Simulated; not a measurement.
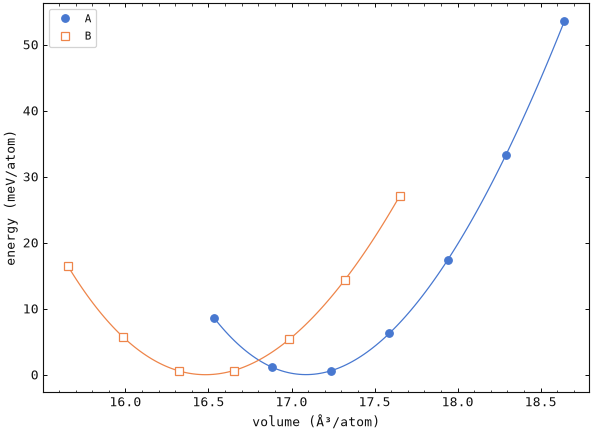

The figure compares two calculations of the energy against volume, each curve from its own zero. The first is for TiAu, space group P-6m2 (No. 187).

The cell holds 2 atoms.

Method: plane-wave DFT, no spin polarisation; energies at scaled volumes of the given cell, shape and fractions fixed, counted from the fit's minimum, third-order Birch-Murnaghan fit. Level: HSE06.

| setting | value |
| --- | --- |
| k mesh | 6×6×4 |
| occupations | Fermi–Dirac |
| smearing width | 0.05 eV |
| potentials | built-in PAW |
| wave cutoff | 420 eV |
| density cutoff | 1680 eV |

In the second, Au is replaced by Al on all its sites, which gives TiAl in the same structure.

> Which of A and B is the second calculation, and what did the change do?

B. The equilibrium volume falls from 17.09 to 16.48 Å³/atom (−3.6 %) and the bulk modulus falls from 144 to 117 GPa (−19 %).

For TiAu, limits of the calculation: coarse k mesh; spin-orbit coupling left out, heavy elements; shape and atomic fractions are frozen while scaling, which makes layered, chain and framework solids too stiff.

For TiAl, limits of the calculation: coarse k mesh; shape and atomic fractions are frozen while scaling, which makes layered, chain and framework solids too stiff.

V0 and the bulk modulus come from third-order Birch–Murnaghan fits.

Run times: of two timed runs behind this (HSE06 equation of state; inputs of 2 atoms), the shorter took 70 s of wall time and the longer 95 s, on 2 threads of AMD EPYC 7R13 (Zen 3). The hosts were shared, and the program was a development build.
